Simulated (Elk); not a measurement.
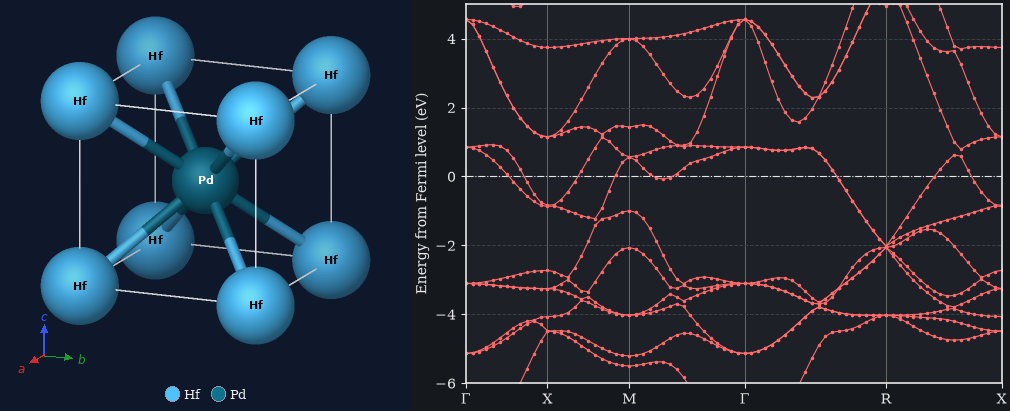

Band structure, beside the structure. Energies are counted from the Fermi level.

System: CsCl-type HfPd, space group Pm-3m, 2 atoms in the cell.

```xyz
2
Lattice="3.3056 0.0000 0.0000 0.0000 3.3056 0.0000 0.0000 0.0000 3.3056" Properties=species:S:1:pos:R:3 pbc="T T T"
Hf    0.0000    0.0000    0.0000
Pd    1.6528    1.6528    1.6528
```

Elk 11.2.3 (patched build); PBEsol, all-electron APW+lo, no spin polarisation, no spin-orbit coupling, 5×5×5 k mesh, Fermi-Dirac smearing of 0.05 eV.

Metal, semiconductor or insulator?

A metal: 2 bands cross the Fermi level along this path.

On which lines of the path do bands cross the Fermi level?

Bands cross the Fermi level on every line of the path.

The k mesh is coarse (spacing up to 0.38 Å⁻¹), so the values aren't converged. Spin-orbit coupling is left out, which matters for Hf. The cell comes from a database of computed structures, and whether it is the stable form of this composition wasn't checked.

The PBEsol band structure behind this (2 atoms in its input) took 53 s (wall time) on 2 threads of Intel Xeon at 2.5 GHz (Skylake/Cascade Lake). The command was `OMP_NUM_THREADS=2 elk`. The host was shared with other jobs.
